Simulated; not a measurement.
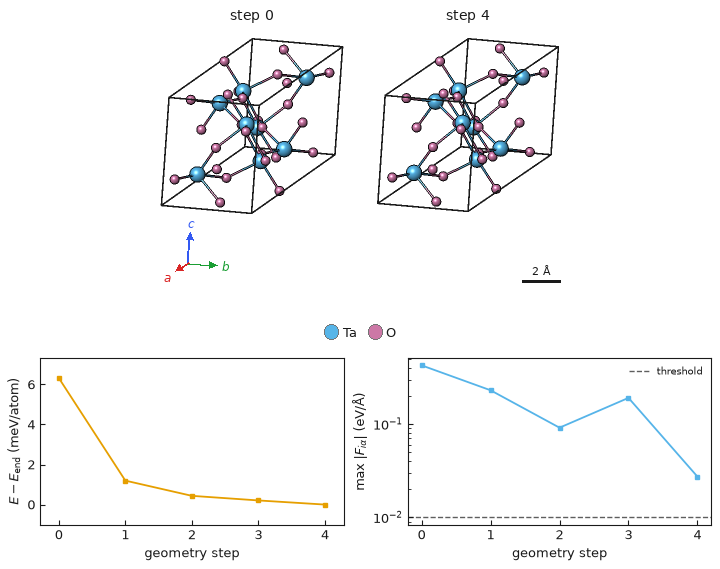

First and last geometry of a relaxation of crystalline Ta2O5 (set up in C2/c), with the history of the run. Style: ball-and-stick. Shown: the conventional cell (2 times the calculation's cell), slightly off an axis. Lengths and directions refer to the drawn axes.

Case: volume × 1.10, shape and atoms relaxed.

Computed with an electronic-structure code, DFT r2SCAN, scalar-relativistic, plane waves, PAW. Settings: plane-wave cutoff 500 eV; k-point mesh 6 × 6 × 4; occupations gaussian; smearing width 0.02 eV; no spin polarisation; cell relaxed at fixed volume; force threshold 0.01 eV/Å; at most 30 steps.

Question: What do the curves and the structures tell?

Answer: The run was cut off at its time limit before it had confirmed the relaxation, so the last structure need not be the relaxed one. Over 4 geometry steps the energy falls by 6.3 meV per atom. Largest force component: 0.43 eV/Å at the start, 0.027 eV/Å at the end. Pressure: −15.04 GPa at the start and −11.03 GPa at the end. The largest moves relative to the cell, 0.074 Å, are those of O atoms. By element the largest moves are O 0.074 Å, Ta 0.019 Å. The drawn cell changes at constant volume: a 13.135 → 13.070 Å (−0.5 %), b 5.034 → 5.039 Å (+0.1 %), c 5.706 → 5.710 Å (+0.1 %), β 102.1° → 101.2°. Near-neighbour distances that change, for instance: O–Ta 1.859 → 1.835 Å, O–Ta 2.023 → 1.999 Å, O–Ta 2.221 → 2.238 Å, O–Ta 1.947 → 1.933 Å. Among the angles between lasting bonds that change: Ta–O–Ta 142.9° → 146.3°, Ta–O–Ta 156.0° → 158.8°. The space group stays C2/c (No. 15).

```
step  E − E(0), meV/atom  largest force component, eV/Å  pressure, GPa
   0                0.00                         0.4263         -15.04
   1               -5.13                         0.2303         -11.44
   2               -5.89                         0.0914         -11.14
   3               -6.12                         0.1908         -10.96
   4               -6.32                         0.0273         -11.03
```

Timing: the r2SCAN fixed-volume relaxation behind this (14 atoms in its input) was stopped at its time limit after 3.7 min of wall time on 4 threads of Intel Xeon at 2.5 GHz (Skylake/Cascade Lake), with a peak memory of 1.5 GiB. Launch command: `dft run input.yaml --threads 4 --pin off --max-ram 10240MiB --backend cpu --events-out ev --progress --plain --runs-dir out`. The host was shared, so the time is rough. The program was a development build.
